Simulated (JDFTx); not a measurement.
**Geometry relaxation, with input and output: Fe (part 2 of 2)**

Fe (Im-3m, 1 atom in the cell); Kohn-Sham DFT of a periodic cell, PBE, PseudoDojo-SR-PBE-0.5-standard, spin-polarised (JDFTx 1.7.0 (patched build)); cutoff 1224.51 eV, 8×8×8 k-mesh, fermi-dirac of 0.05 eV, collinear spins. The structure derives from an entry of the Crystallography Open Database.

Geometry of the input (Å; fractional positions):
```
-1.4430  1.4430  1.4430
1.4430  -1.4430  1.4430
1.4430  1.4430  -1.4430
Fe 0.0000  0.0000  0.0000
```

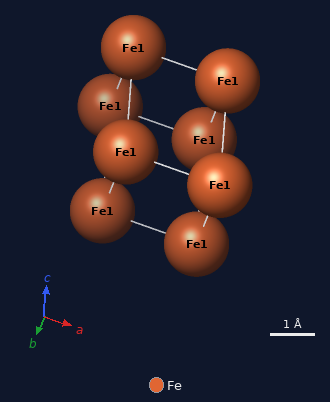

*The geometry at step 2 of the log (spheres-only view of the cell of the calculation, seen at an oblique angle; atoms are numbered from 1 in the order of the input).*

### The program's output, continued
```
# Energy components:
   Eewald =      -85.6088215363303249
       EH =       31.4494588611604300
     Eloc =     -103.9971032577731478
      Enl =       -6.8843772179603731
      Exc =      -17.7832439046468131
 Exc_core =        3.3935474536680790
       KE =       57.4849800759724872
-------------------------------------
     Etot =     -121.9455595259096583
       TS =        0.0002423985315928
-------------------------------------
        F =     -121.9458019244412554

LatticeMinimize: Iter:   1  F: -121.945801924441255  |grad|_K:  4.672e-03  alpha:  3.000e+00  linmin: -1.000e+00

#--- Lowdin population analysis ---
# oxidation-state Fe +0.232
# magnetic-moments Fe +2.543

-------- Electronic minimization -----------
Will mix electronic density at each iteration.
	FillingsUpdate:  mu: +0.639765713  nElectrons: 16.000000  magneticMoment: [ Abs: 2.54289  Tot: +2.37264 ]
	FillingsUpdate:  mu: +0.662059940  nElectrons: 16.000000  magneticMoment: [ Abs: 2.61772  Tot: +2.44322 ]
SCF: Cycle:  0   F: -121.945918317045027   dF: -2.888e-04   |Residual|: 1.286e-02   |deigs|: 1.832e-04
	FillingsUpdate:  mu: +0.664259390  nElectrons: 16.000000  magneticMoment: [ Abs: 2.57519  Tot: +2.40318 ]
SCF: Cycle:  1   F: -121.945966940470626   dF: -4.862e-05   |Residual|: 6.601e-03   |deigs|: 1.882e-03
	FillingsUpdate:  mu: +0.663552384  nElectrons: 16.000000  magneticMoment: [ Abs: 2.55011  Tot: +2.38493 ]
SCF: Cycle:  2   F: -121.945977173175905   dF: -1.023e-05   |Residual|: 1.710e-03   |deigs|: 9.254e-04
	FillingsUpdate:  mu: +0.663807317  nElectrons: 16.000000  magneticMoment: [ Abs: 2.53644  Tot: +2.37560 ]
SCF: Cycle:  3   F: -121.945978339488235   dF: -1.166e-06   |Residual|: 2.682e-04   |deigs|: 2.053e-04
	FillingsUpdate:  mu: +0.663826008  nElectrons: 16.000000  magneticMoment: [ Abs: 2.53621  Tot: +2.37542 ]
SCF: Cycle:  4   F: -121.945978360693900   dF: -2.121e-08   |Residual|: 1.286e-04   |deigs|: 1.291e-05
	FillingsUpdate:  mu: +0.663833782  nElectrons: 16.000000  magneticMoment: [ Abs: 2.53623  Tot: +2.37546 ]
SCF: Cycle:  5   F: -121.945978364384573   dF: -3.691e-09   |Residual|: 4.295e-05   |deigs|: 1.530e-05
	FillingsUpdate:  mu: +0.663831693  nElectrons: 16.000000  magneticMoment: [ Abs: 2.53615  Tot: +2.37539 ]
SCF: Cycle:  6   F: -121.945978365472101   dF: -1.088e-09   |Residual|: 1.164e-05   |deigs|: 7.836e-06
	FillingsUpdate:  mu: +0.663831055  nElectrons: 16.000000  magneticMoment: [ Abs: 2.53611  Tot: +2.37535 ]
SCF: Cycle:  7   F: -121.945978365676652   dF: -2.046e-10   |Residual|: 4.374e-06   |deigs|: 4.112e-06
	FillingsUpdate:  mu: +0.663831129  nElectrons: 16.000000  magneticMoment: [ Abs: 2.53612  Tot: +2.37536 ]
SCF: Cycle:  8   F: -121.945978365724386   dF: -4.773e-11   |Residual|: 1.826e-06   |deigs|: 1.072e-05
SCF: Converged (|Delta E|<1.000000e-09 for 2 iters).

Setting wave functions to eigenvectors of Hamiltonian
# Lattice vectors:
R =
[     -2.69419      2.69419      2.69419  ]
[      2.69419     -2.69419      2.69419  ]
[      2.69419      2.69419     -2.69419  ]
unit cell volume = 78.2246

# Strain tensor in Cartesian coordinates:
[   -0.0119872            0            0  ]
[            0   -0.0119872            0  ]
[            0            0   -0.0119872  ]

# Stress tensor in Cartesian coordinates [Eh/a0^3]:
[  -1.0564e-06            0            0  ]
[            0  -1.0564e-06            0  ]
[            0            0  -1.0564e-06  ]

# Ionic positions in lattice coordinates:
ion Fe   0.000000000000000   0.000000000000000   0.000000000000000 1

# Forces in Cartesian coordinates:
force Fe   0.000000000000000  -0.000000000000000  -0.000000000000000 1

# Energy components:
   Eewald =      -86.4494292400968902
       EH =       30.9604742546509861
     Eloc =     -102.6769772801406475
      Enl =       -6.8688170296529769
      Exc =      -17.7890709249413348
 Exc_core =        3.3935472989707667
       KE =       57.4845399794971001
-------------------------------------
     Etot =     -121.9457329417130040
       TS =        0.0002454240113836
-------------------------------------
        F =     -121.9459783657243861

LatticeMinimize: Iter:   2  F: -121.945978365724386  |grad|_K:  3.307e-05  alpha:  1.000e+00  linmin:  1.000e+00

#--- Lowdin population analysis ---
# oxidation-state Fe +0.227
# magnetic-moments Fe +2.468

-------- Electronic minimization -----------
Will mix electronic density at each iteration.
	FillingsUpdate:  mu: +0.663831129  nElectrons: 16.000000  magneticMoment: [ Abs: 2.53659  Tot: +2.37581 ]
	FillingsUpdate:  mu: +0.663685429  nElectrons: 16.000000  magneticMoment: [ Abs: 2.53612  Tot: +2.37536 ]
SCF: Cycle:  0   F: -121.945978370633384   dF: -1.030e-08   |Residual|: 6.653e-05   |deigs|: 3.515e-06
	FillingsUpdate:  mu: +0.663671398  nElectrons: 16.000000  magneticMoment: [ Abs: 2.53634  Tot: +2.37556 ]
SCF: Cycle:  1   F: -121.945978373464030   dF: -2.831e-09   |Residual|: 2.724e-05   |deigs|: 1.163e-05
	FillingsUpdate:  mu: +0.663673623  nElectrons: 16.000000  magneticMoment: [ Abs: 2.53646  Tot: +2.37563 ]
SCF: Cycle:  2   F: -121.945978373636109   dF: -1.721e-10   |Residual|: 6.170e-06   |deigs|: 4.784e-06
	FillingsUpdate:  mu: +0.663672541  nElectrons: 16.000000  magneticMoment: [ Abs: 2.53651  Tot: +2.37566 ]
SCF: Cycle:  3   F: -121.945978373659585   dF: -2.348e-11   |Residual|: 1.561e-06   |deigs|: 3.517e-06
SCF: Converged (|Delta E|<1.000000e-09 for 2 iters).

Setting wave functions to eigenvectors of Hamiltonian
# Lattice vectors:
R =
[     -2.69435      2.69435      2.69435  ]
[      2.69435     -2.69435      2.69435  ]
[      2.69435      2.69435     -2.69435  ]
unit cell volume = 78.2391

# Strain tensor in Cartesian coordinates:
[    -0.011926            0            0  ]
[            0    -0.011926            0  ]
[            0            0    -0.011926  ]

# Stress tensor in Cartesian coordinates [Eh/a0^3]:
[  6.27906e-08            0            0  ]
[            0  6.27906e-08            0  ]
[            0            0  6.27906e-08  ]

# Ionic positions in lattice coordinates:
ion Fe   0.000000000000000   0.000000000000000   0.000000000000000 1

# Forces in Cartesian coordinates:
force Fe  -0.000000000000000   0.000000000000000   0.000000000000000 1

# Energy components:
   Eewald =      -86.4440708080066713
       EH =       30.9635529469747297
     Eloc =     -102.6853355847715363
      Enl =       -6.8689033411023779
      Exc =      -17.7890217528754633
 Exc_core =        3.3935472999434486
       KE =       57.4844984650562338
-------------------------------------
     Etot =     -121.9457327747816322
       TS =        0.0002455988779571
-------------------------------------
        F =     -121.9459783736595853

LatticeMinimize: Iter:   3  F: -121.945978373659585  |grad|_K:  1.966e-06  alpha:  1.000e+00  linmin:  1.000e+00

#--- Lowdin population analysis ---
# oxidation-state Fe +0.227
# magnetic-moments Fe +2.469

-------- Electronic minimization -----------
Will mix electronic density at each iteration.
	FillingsUpdate:  mu: +0.663672541  nElectrons: 16.000000  magneticMoment: [ Abs: 2.53648  Tot: +2.37564 ]
	FillingsUpdate:  mu: +0.663680085  nElectrons: 16.000000  magneticMoment: [ Abs: 2.53651  Tot: +2.37566 ]
SCF: Cycle:  0   F: -121.945978373632457   dF: -6.935e-12   |Residual|: 2.777e-06   |deigs|: 3.435e-06
	FillingsUpdate:  mu: +0.663680461  nElectrons: 16.000000  magneticMoment: [ Abs: 2.53650  Tot: +2.37565 ]
SCF: Cycle:  1   F: -121.945978373655805   dF: -2.335e-11   |Residual|: 9.497e-07   |deigs|: 3.079e-04
SCF: Converged (|Delta E|<1.000000e-09 for 2 iters).

Setting wave functions to eigenvectors of Hamiltonian
LatticeMinimize: 	Wolfe criterion not satisfied: alpha: 1  (E-E0)/|gdotd0|: 0.083613  gdotd/gdotd0: -0.864751 (taking cubic step)

-------- Electronic minimization -----------
Will mix electronic density at each iteration.
	FillingsUpdate:  mu: +0.663680461  nElectrons: 16.000000  magneticMoment: [ Abs: 2.53651  Tot: +2.37567 ]
	FillingsUpdate:  mu: +0.663676135  nElectrons: 16.000000  magneticMoment: [ Abs: 2.53649  Tot: +2.37565 ]
SCF: Cycle:  0   F: -121.945978373654896   dF: -7.390e-13   |Residual|: 1.412e-06   |deigs|: 2.266e-05
	FillingsUpdate:  mu: +0.663675870  nElectrons: 16.000000  magneticMoment: [ Abs: 2.53650  Tot: +2.37566 ]
SCF: Cycle:  1   F: -121.945978373661220   dF: -6.324e-12   |Residual|: 5.920e-07   |deigs|: 6.499e-06
SCF: Converged (|Delta E|<1.000000e-09 for 2 iters).

Setting wave functions to eigenvectors of Hamiltonian
# Lattice vectors:
R =
[     -2.69435      2.69435      2.69435  ]
[      2.69435     -2.69435      2.69435  ]
[      2.69435      2.69435     -2.69435  ]
unit cell volume = 78.2388

# Strain tensor in Cartesian coordinates:
[   -0.0119272            0            0  ]
[            0   -0.0119272            0  ]
[            0            0   -0.0119272  ]

# Stress tensor in Cartesian coordinates [Eh/a0^3]:
[  1.03691e-08            0            0  ]
[            0  1.03691e-08            0  ]
[            0            0  1.03691e-08  ]

# Ionic positions in lattice coordinates:
ion Fe   0.000000000000000   0.000000000000000   0.000000000000000 1

# Forces in Cartesian coordinates:
force Fe  -0.000000000000000   0.000000000000000   0.000000000000000 1

# Energy components:
   Eewald =      -86.4441816204309390
       EH =       30.9634860696181065
     Eloc =     -102.6851572382173146
      Enl =       -6.8689006876561756
      Exc =      -17.7890223107546355
 Exc_core =        3.3935472999198981
       KE =       57.4844957091943840
-------------------------------------
     Etot =     -121.9457327783266578
       TS =        0.0002455953345618
-------------------------------------
        F =     -121.9459783736612195

LatticeMinimize: Iter:   4  F: -121.945978373661220  |grad|_K:  3.246e-07  alpha:  4.179e-01  linmin: -1.000e+00
LatticeMinimize: Converged (|Delta F|<1.000000e-06 for 2 iters).

#--- Lowdin population analysis ---
# oxidation-state Fe +0.227
# magnetic-moments Fe +2.469

Dumping 'run.eigStats' ...
	eMin: -2.570143 at state 0 ( [ +0.000000 +0.000000 +0.000000 ] spin 1 )
	HOMO: +0.663394 at state 28 ( [ +0.500000 +0.500000 +0.500000 ] spin 1 )
	mu  : +0.663676
	LUMO: +0.664790 at state 27 ( [ +0.375000 +0.500000 +0.500000 ] spin 1 )
	eMax: +2.061463 at state 21 ( [ +0.250000 +0.250000 +0.250000 ] spin 1 )
	HOMO-LUMO gap: +0.001396
	Optical gap  : +0.014580 at state 42 ( [ +0.125000 +0.125000 -0.125000 ] spin -1 )
Done!
```

### Trajectory as extended XYZ (Å, eV, eV/Å), 5 frames, from step=0 to step=4
```
1
Lattice="-1.4430 1.4430 1.4430 1.4430 -1.4430 1.4430 1.4430 1.4430 -1.4430" Properties=species:S:1:pos:R:3:forces:R:3 step=0 energy=-3318.31189
Fe    0.0000    0.0000    0.0000    0.0000   0.0000   0.0000
1
Lattice="-1.4397 1.4397 1.4397 1.4397 -1.4397 1.4397 1.4397 1.4397 -1.4397" Properties=species:S:1:pos:R:3:forces:R:3 step=1 energy=-3318.31432
Fe    0.0000    0.0000    0.0000    0.0000   0.0000   0.0000
1
Lattice="-1.4257 1.4257 1.4257 1.4257 -1.4257 1.4257 1.4257 1.4257 -1.4257" Properties=species:S:1:pos:R:3:forces:R:3 step=2 energy=-3318.31912
Fe    0.0000    0.0000    0.0000    0.0000   0.0000   0.0000
1
Lattice="-1.4258 1.4258 1.4258 1.4258 -1.4258 1.4258 1.4258 1.4258 -1.4258" Properties=species:S:1:pos:R:3:forces:R:3 step=3 energy=-3318.31912
Fe    0.0000    0.0000    0.0000    0.0000   0.0000   0.0000
1
Lattice="-1.4258 1.4258 1.4258 1.4258 -1.4258 1.4258 1.4258 1.4258 -1.4258" Properties=species:S:1:pos:R:3:forces:R:3 step=4 energy=-3318.31912
Fe    0.0000    0.0000    0.0000    0.0000   0.0000   0.0000
```

Launch command: `jdftx -c 1 -i Fe.in -o Fe.out`.
